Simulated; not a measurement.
Cell and atoms:

```
CELL_PARAMETERS angstrom
3.31500 0.00000 0.00000
0.00000 3.31500 0.00000
0.00000 0.00000 3.31500
ATOMIC_POSITIONS crystal
Mn 0.50000 0.50000 0.50000
Hg 0.00000 0.00000 0.00000
```

> Before looking at a picture, describe the arrangement of atoms.

It has the composition MnHg. The space group is Pm-3m (No. 221); the lattice is primitive cubic. Type of structure: caesium chloride (CsCl, B2) type. In the cell are 1 Mn, 1 Hg, which makes 1 formula unit. Each Mn atom is coordinated by eight Hg in a cubic arrangement at 2.87 Å. The Hg atoms are each bonded to eight Mn in a cubic arrangement at 2.87 Å. The bonds build a three-dimensional framework.

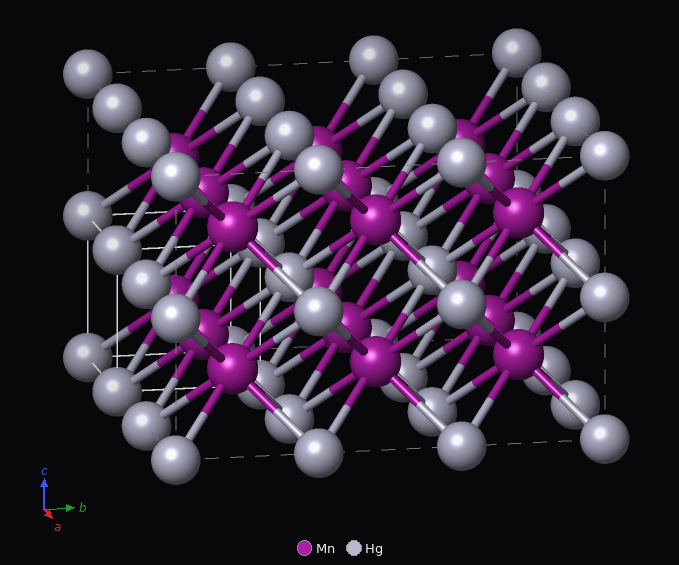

Crystal structure, ball-and-stick style, seen slightly off an axis. A 3×3×2 array of cells is drawn; the conventional unit cell has the solid edges.

Its origin is a structure as deposited in the Crystallography Open Database. Earlier steps of the study may have refined or changed the cell and positions. An electronic-structure calculation with the program was run on it.

At this level of theory the cell isn't at rest (stretched, at -10 GPa), so its distances can differ from those at equilibrium, the more so the softer the solid.

The run behind this (2 atoms in its input) took 1.1 s of wall time on 2 threads of Intel Xeon 6975P-C (Granite Rapids), with a peak memory of 0.37 GiB. Launch command: `dft run input.yaml --threads 2 --pin off --max-ram 3072MiB --backend cpu --events-out ev --progress --plain --runs-dir out`. The host was shared, and the program was a development build.
